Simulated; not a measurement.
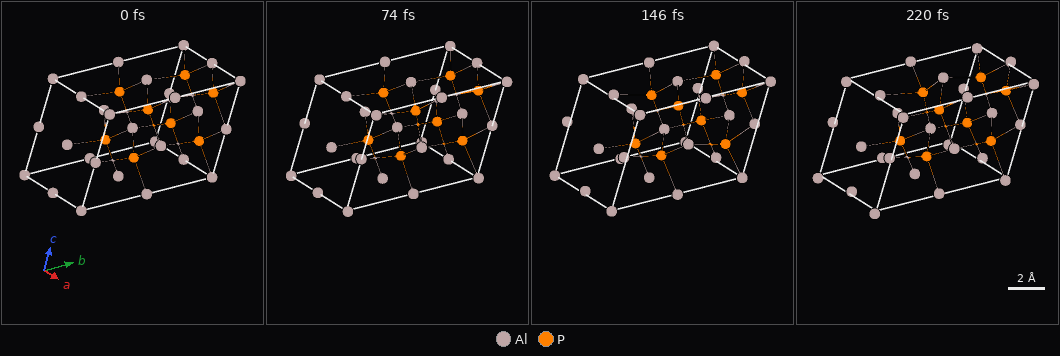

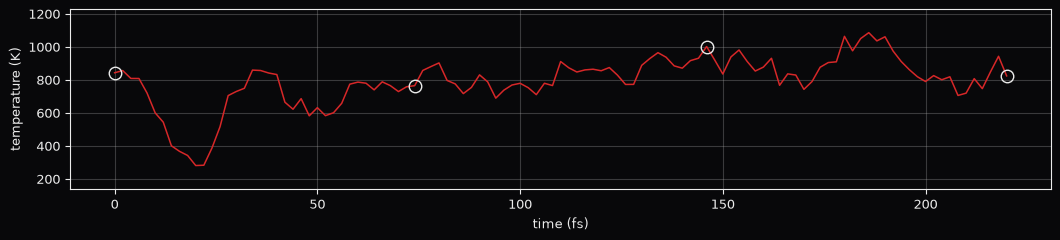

Molecular dynamics of a 16-atom cell of AlP (set up in F-43m), 220 fs long. The cell was cut from the crystal with space group F-43m. Frames and the history of the run. The picture is a ball-and-stick view of the reduced simulation cell, seen slightly off an axis. Bonds to atoms that aren't drawn are left out. Lengths and directions refer to the drawn axes.

The calculation used DFT PBEsol, scalar-relativistic, plane waves, PAW. Settings: plane-wave cutoff 420 eV; k-point mesh 2 × 2 × 2; Fermi-Dirac smearing 0.1 eV; low-accuracy preset; Langevin thermostat (NVT); set temperature 900 K; time step 2 fs; friction 0.02 per fs.

What do the frames and curves show?

Root-mean-square distances from the starting positions over the second half, with the common drift of all atoms taken out: Al 0.26 Å, P 0.26 Å. That is small against the typical shortest distance between atoms in the first frame, about 2.4 Å: the atoms vibrate about their sites and the arrangement holds. The mean temperature in the second half is 882 K (standard deviation 87 K). The potential energy still changes at the end, so equilibrium isn't shown. The potential energy in the second half lies on average 111 meV per atom above the first frame.

Limits of the set-up: the program's low-accuracy preset was used.

Cost: 8.1 min on 1 thread of Arm Neoverse V2 (shared host), peak memory 0.64 GiB.
